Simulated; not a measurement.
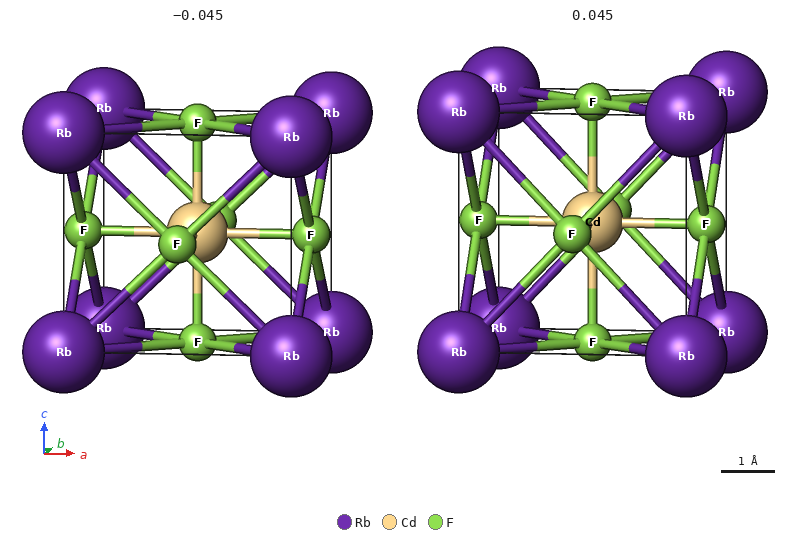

A crystal of RbCdF3 (set up in Pm-3m), under strain along c alone (the other axes held, atoms fixed by symmetry), with energies (extrapolated to zero smearing) counted from the relaxed crystal, which is the row at zero. The picture shows the first and the last member. A ball-and-stick model of the cell of the calculation, seen slightly off an axis.

Computed with an electronic-structure code: DFT r2SCAN, scalar-relativistic, plane waves, PAW. (plane-wave cutoff 500 eV; k-point mesh 6 × 6 × 6; occupations gaussian; smearing width 0.02 eV; no spin polarisation)

| strain | energy (meV/atom) | a (Å) | c (Å) | band gap (eV) |
| --- | --- | --- | --- | --- |
| −0.045 | 15.93 | 4.416 | 4.217 | 3.85 |
| −0.03 | 6.64 | 4.416 | 4.284 | 3.89 |
| −0.015 | 1.55 | 4.416 | 4.350 | 3.93 |
| 0.0 | 0.00 | 4.416 | 4.416 | 3.96 |
| 0.015 | 1.47 | 4.416 | 4.482 | 3.90 |
| 0.03 | ? | ? | ? | ? |
| 0.045 | 11.63 | 4.416 | 4.615 | 3.79 |

Fill in the missing row.

A parabola through three neighbouring rows (0.0, 0.015, 0.045) gives, with Lagrange weights, (−0.3333)(0.00) + (1.0000)(1.47) + (0.3333)(11.63) = 5.35 meV/atom. The calculation gives 5.48 meV/atom (a = 4.416 Å, c = 4.549 Å). The estimate is 0.13 meV/atom too low. For the gap a parabola through the rows 0.0, 0.015, 0.045 gives 3.84 eV, and the calculation 3.84 eV (semilocal gaps, lower than measured ones as a rule). From the first member to the last: Cd–F 2.109 → 2.307 Å, F–Rb 3.053 → 3.194 Å.

The whole series:

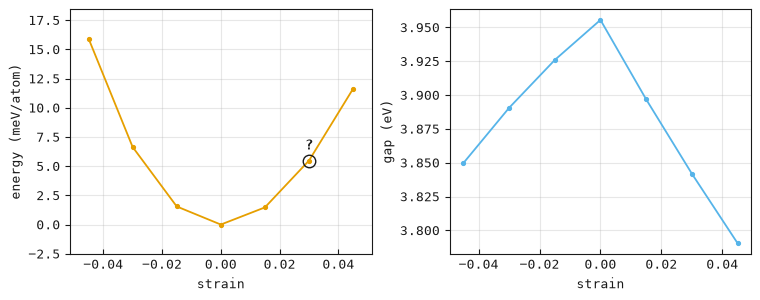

Timing: 7 of the runs behind this (r2SCAN single point; inputs of 5 atoms) took 8.2 to 20 s of wall time each (median 14 s), on one thread of Arm Neoverse V2. Launch command: `dft run input.yaml --threads 1 --pin off --max-ram 2560MiB --backend cpu --events-out ev --progress --plain --runs-dir out`. The hosts were shared, and the program was a development build.
